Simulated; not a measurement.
MnIn2Se4

Space group R3m; the calculation finds a residual pressure of about −3 GPa at this fixed cell; spin-polarised. Net moment 4.8 μB in the 7-atom cell of the calculation; other magnetic orders weren't tried. The cell comes from a database of computed structures, not from a measurement.

```
CELL_PARAMETERS angstrom
4.21197 0.00000 0.00000
-2.10598 -3.64767 0.00000
0.00000 0.00000 -40.24065
ATOMIC_POSITIONS crystal
Mn 0.66667 0.33333 0.56585
Mn 0.00000 0.00000 0.23252
Mn 0.33333 0.66667 0.89918
In 0.66667 0.33333 0.33045
In 0.33333 0.66667 0.66378
In 0.00000 0.00000 0.99711
In 0.66667 0.33333 0.09969
In 0.33333 0.66667 0.43303
In 0.00000 0.00000 0.76636
Se 0.66667 0.33333 0.21643
Se 0.33333 0.66667 0.54976
Se 0.00000 0.00000 0.88309
Se 0.66667 0.33333 0.46019
Se 0.00000 0.00000 0.12685
Se 0.33333 0.66667 0.79352
Se 0.66667 0.33333 0.63021
Se 0.00000 0.00000 0.29687
Se 0.33333 0.66667 0.96354
Se 0.66667 0.33333 0.03452
Se 0.33333 0.66667 0.36786
Se 0.00000 0.00000 0.70119
```

Theory: DFT PBEsol, scalar-relativistic, plane waves, PAW.

How does the converged density differ from a superposition of free atoms?

Answer. Mn–Se (2.52 Å): Δρ is +0.09 e/Å³ at the midpoint, with a peak of 0.1 e/Å³ 1.1 Å from Se: bond charge of a polar bond.
- In–Se (2.62 Å): Δρ is +0.08 e/Å³ at the midpoint, with a peak of 0.09 e/Å³ 1.2 Å from Se: bond charge of a polar bond.
- Over the whole cell, outside the masked cores, the largest gain, 0.1 e/Å³, lies 1.1 Å from a selenium nucleus and 1.4 Å from a manganese one, and the largest loss lies at the edge of the masked core of In.
- In all about 0.20 e an atom is rearranged against the free atoms.
- Bader charges: Mn +1.01, In +0.95 to +1.04 and Se −0.92 to −0.62 e.

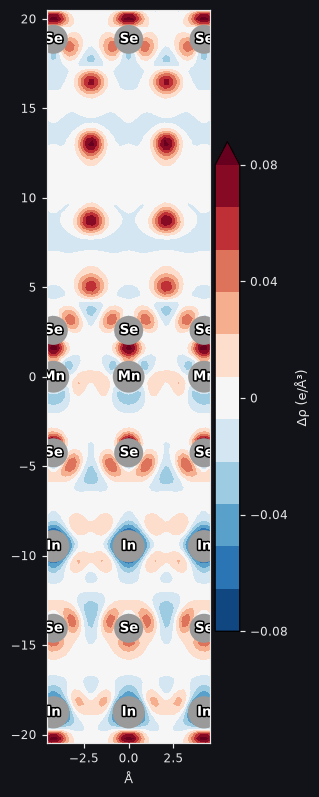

Computed deformation density: a map on the (010) plane of the conventional cell, with grey discs over the atomic cores.

Cores are masked to 0.9 Å (Mn), 0.9 Å (In) and 0.8 Å (Se).

Core electrons are frozen (PAW), so the fields are smoothed inside the atomic spheres.

Cost of the run: 7.3 min on 2 threads of Intel(R) Xeon(R) Processor @ 2.70GHz, with other jobs on the host, peak memory 2.9 GiB.
